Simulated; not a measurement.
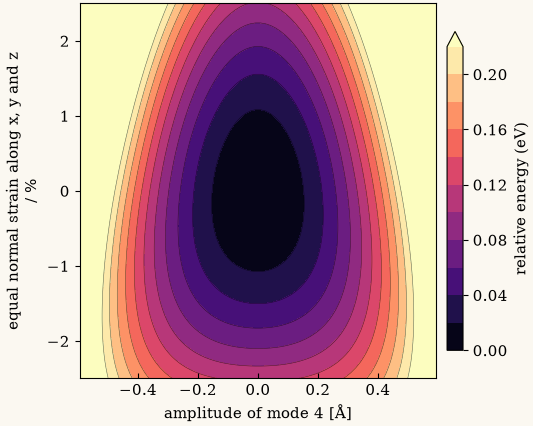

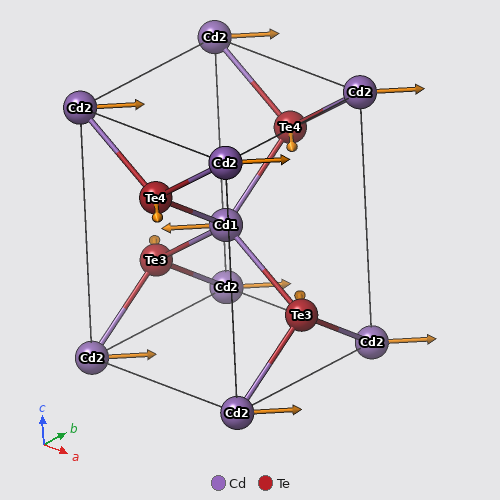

Energy landscape of CdTe (F-43m, No. 216; 4 atoms in the cell). The energy is mapped over a normal mode and a strain (zone-centre modes of the 4-atom cell of this scan, which folds in the wave vector (0, 1/2, 1/2) of the primitive cell). The first coordinate is: amplitude of mode 4 (35 cm⁻¹), largest displacement in the unstrained cell; the second: equal normal strain along x, y and z. Nothing is relaxed (the pattern is fixed in fractional coordinates). Grid: 7 × 7 points; 28 points were computed and 21 follow by symmetry. Points are written as (first, second). Energies: eV per cell, counted from the lowest grid point. Level of theory: DFT LDA, scalar-relativistic, plane waves, PAW. Settings: cutoff 420 eV, k-mesh 6×6×4 in the order of the run's cell vectors, gaussian smearing 0.05 eV, no spin polarisation.

In the figure: filled contours, one colour for all values above the top of the scale. Between grid points the surface is interpolated. The second picture is the structure at the lowest point

### Summarise what can be read from the map.

The lowest grid point is at (0.000 Å, 0.00 %). It is the only kind of minimum in the scanned range. The highest grid point, (−0.595 Å, 2.50 %), lies 0.611 eV above the lowest.

Time for the 28 points that were run: 16 min on 1 thread of Arm Neoverse N1 (shared host).
